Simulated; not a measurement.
System: YCuO2, space group P6_3/mmc, 8 atoms in the cell.

```cif
data_structure
_symmetry_space_group_name_H-M 'P 1'
_symmetry_Int_Tables_number 1
_cell_length_a 3.5667
_cell_length_b 3.5667
_cell_length_c 11.4931
_cell_angle_alpha 90.000
_cell_angle_beta 90.000
_cell_angle_gamma 120.000
_cell_volume 126.62
loop_
_atom_site_label
_atom_site_type_symbol
_atom_site_fract_x
_atom_site_fract_y
_atom_site_fract_z
_atom_site_occupancy
Y1 Y 0.00000 0.00000 0.00000 1
Y2 Y 0.00000 0.00000 0.50000 1
O1 O 0.33330 0.66670 0.09050 1
O2 O 0.66660 0.33330 0.59050 1
O3 O 0.33330 0.66670 0.40950 1
O4 O 0.66670 0.33340 0.90950 1
Cu1 Cu 0.33330 0.66670 0.25000 1
Cu2 Cu 0.66660 0.33330 0.75000 1
```

Method: DFT with PBE, PAW plane waves, Ueff = 5.76 eV on Cu d, spin-polarised, 8×8×2 k mesh, Fermi-Dirac smearing of 0.1 eV.

Predict the main features of the band structure. The path is Γ–M–K–Γ–A–L–H–A–L–M–H.

The bands leave a gap. The gap along this path is 3.27 eV, from the valence-band top at H to the conduction-band bottom at Γ; the smallest direct gap, at Γ, is only slightly larger at 3.29 eV. Two bands meet at the valence-band top at H: it is doubly degenerate (spin aside). The top valence band spans 0.5 eV and the lowest conduction band 1.1 eV. The direct gaps are 3.76 eV at M, 4.04 eV at K and 4.42 eV at H.

The atoms aren't at rest in this cell (largest force 0.6 eV/Å), so the relaxed material can differ. The run started without moments.

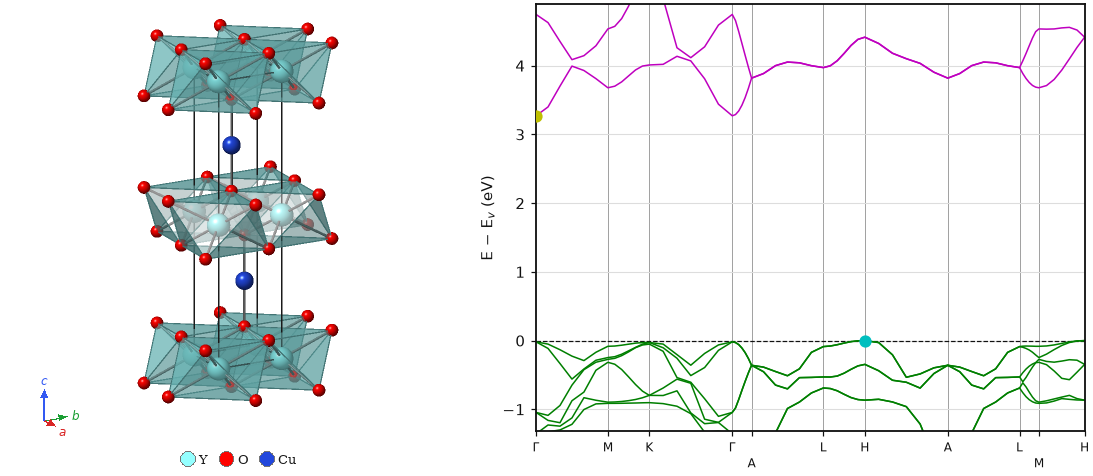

Band structure, beside the structure. Energies are counted from the top of the valence band. The path runs straight from each named point to the next. The path has few k points, so lines between them are rough.

Cost: the run behind this (8 atoms in its input) needed 2.6 min on one thread (processor not recorded). The program was a development build.
